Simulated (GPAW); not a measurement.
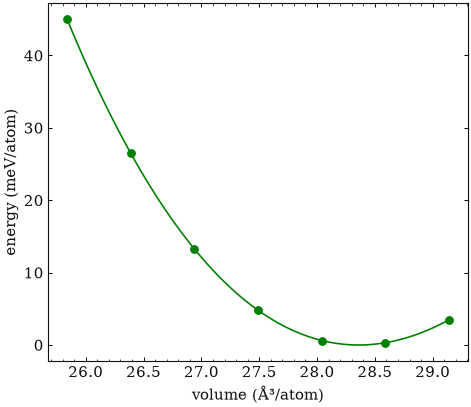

The plot gives the computed energy against volume.

Computed with GPAW 26.7.0: PAW DFT in plane waves, on a grid or in atomic orbitals, no spin polarisation; energies at scaled volumes of the given cell, shape and fractions fixed, counted from the fit's minimum, third-order Birch-Murnaghan fit. Level: revPBE with D4.

Question: For which of these solids was it computed?
A. InAs, F-43m (No. 216)
B. BAs, F-43m (No. 216)
C. Cu₃N, Pm-3m (No. 221)

Answer: A, InAs: energy from 0.31 meV/atom to 44.98 meV/atom, V0 28.36 Å³/atom, B0 54.5 GPa. The others give: Cu₃N, energy from −0.04 meV/atom to 22.11 meV/atom, V0 13.82 Å³/atom, B0 120 GPa; BAs, energy from 0.17 meV/atom to 39.43 meV/atom, V0 13.28 Å³/atom, B0 145 GPa.

Cost: 3 timed runs behind this (revPBE+D4 equation of state; inputs of 2 to 4 atoms) took 50 s to 5.1 min of wall time each, on one thread of Arm Neoverse V1 or Intel Xeon Platinum 8559C (Emerald Rapids). The hosts were shared with other jobs, which can slow a run.
